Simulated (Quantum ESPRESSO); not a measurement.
# A series of single points on CdS

System: CdS (P6₃mc, 4 atoms in the cell).
Method: Kohn-Sham DFT of a periodic cell, PBE, SSSP 1.3 efficiency PBE, no spin polarisation (Quantum ESPRESSO 7.5).

The 7 runs differ only in the geometry, by an even scaling of the cell at fixed fractional positions. The structure derives from an entry of the Crystallography Open Database.

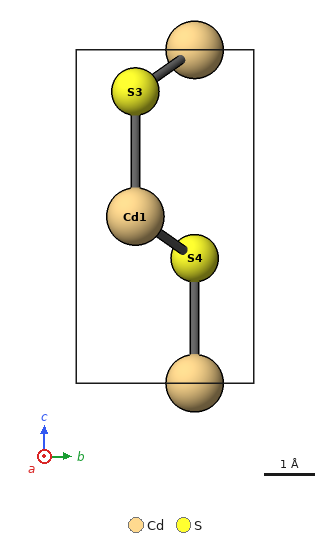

Figure 1. The structure of run 4 (ball-and-stick view of the cell of the calculation, along the a axis; atoms are numbered from 1 in the order of the input).

**Input of run 4**
```
&CONTROL
  calculation = 'scf'
  prefix = 'pwscf'
  outdir = './tmp'
  pseudo_dir = './pseudo'
  tprnfor = .true.
  tstress = .true.
  disk_io = 'nowf'
/
&SYSTEM
  ibrav = 0
  nat = 4
  ntyp = 2
  ecutwfc = 60
  ecutrho = 480
  nbnd = 26
  occupations = 'smearing'
  smearing = 'fd'
  degauss = 0.00367493
/
&ELECTRONS
  conv_thr = 8d-10
  electron_maxstep = 120
  mixing_beta = 0.5
/
ATOMIC_SPECIES
Cd   112.4140 Cd.pbe-dn-rrkjus_psl.0.3.1.UPF
S     32.0600 s_pbe_v1.4.uspp.F.UPF
CELL_PARAMETERS angstrom
   4.1500000000    0.0000000000    0.0000000000
  -2.0750000000    3.5940054257    0.0000000000
   0.0000000000    0.0000000000    6.7370000000
ATOMIC_POSITIONS crystal
Cd     0.6666666667    0.3333333333    0.5000000000
Cd     0.3333333333    0.6666666667    0.0000000000
S      0.6666666667    0.3333333333    0.8750000000
S      0.3333333333    0.6666666667    0.3750000000
K_POINTS automatic
7 7 4 0 0 0
```

Command:
```bash
OMP_NUM_THREADS=1 pw.x -in pw.in > pw.out
```

Run 5 differs from it as follows:
```diff
-   4.1500000000    0.0000000000    0.0000000000
-  -2.0750000000    3.5940054257    0.0000000000
-   0.0000000000    0.0000000000    6.7370000000
+   4.1774842447    0.0000000000    0.0000000000
+  -2.0887421223    3.6178074798    0.0000000000
+   0.0000000000    0.0000000000    6.7816171943
```

**Results, with one run withheld**

```tsv
run	volume per atom (Å³)	free energy per atom, from the lowest run given (meV)	pressure (GPa)	gap on the mesh (eV)
1	23.614	46.93	6.62	1.31
2	24.116	28.63	4.96	1.26
3	24.618	15.27	3.47	1.22
4	25.121	6.34	2.15	1.17
5	25.623	?	?	?
6	26.126	0.00	−0.14	1.08
7	26.628	1.82	−1.11	1.03
```

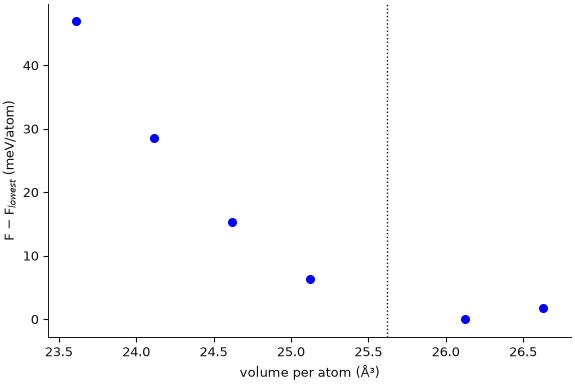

Figure 2. Free energy per atom of the runs given; the dotted line marks run 5.

Fit the runs given and predict run 5.

A cubic polynomial in V^(−2/3) (the Birch–Murnaghan form), fitted to the 6 runs given, misses them by at most 0.01 meV per atom. With x = V^(−2/3) − 0.11696 Å⁻², it reads F = 8.1011 + 4998.8 x + 7.7706e+05 x² + 2.0792e+06 x³ (meV per atom). At run 5 it gives 1.39 meV per atom, and the run itself gives 1.39. The slope of the fit gives a pressure −dF/dV of 0.99 GPa there, and the run prints 0.94 GPa. The fit has its minimum at 26.083 Å³ per atom, where V d²F/dV² gives 53.4 GPa. Cell shape and fractional positions are held, so this is the stiffness under even scaling; the relaxed bulk modulus wasn't computed. The gap on the mesh goes, without turning, from 1.31 eV in run 1 to 1.03 eV in run 7; run 5 has 1.12 eV. These are gaps of this functional on this mesh, which can miss the band edges; they aren't the measured gap.

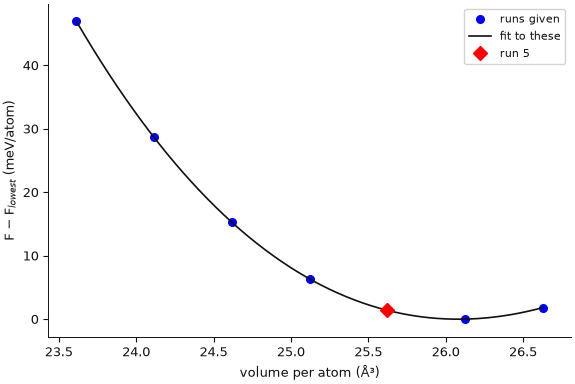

Figure 3. The fit and the withheld run.

**Some lines of the output (run 5)**
```
[...]
     total energy              =    -292.87951786 Ry
     total energy              =    -292.88019905 Ry
     total energy              =    -292.88035270 Ry
     total energy              =    -292.88045617 Ry
     total energy              =    -292.88043847 Ry
     total energy              =    -292.88045146 Ry
     total energy              =    -292.88045239 Ry
     total energy              =    -292.88045225 Ry
     total energy              =    -292.88045240 Ry
     the Fermi energy is     5.6094 ev
!    total energy              =    -292.88045240 Ry
     The total energy is F=E-TS. E is the sum of the following terms:
     Computing stress (Cartesian axis) and pressure
          total   stress  (Ry/bohr**3)                   (kbar)     P=        9.43
```

Time and hardware: 7 timed runs behind this (PBE single point; inputs of 4 atoms) took 92 s to 2.2 min of wall time each (median 95 s), on one thread of Arm Neoverse V1. The hosts were shared with other jobs, which can slow a run.
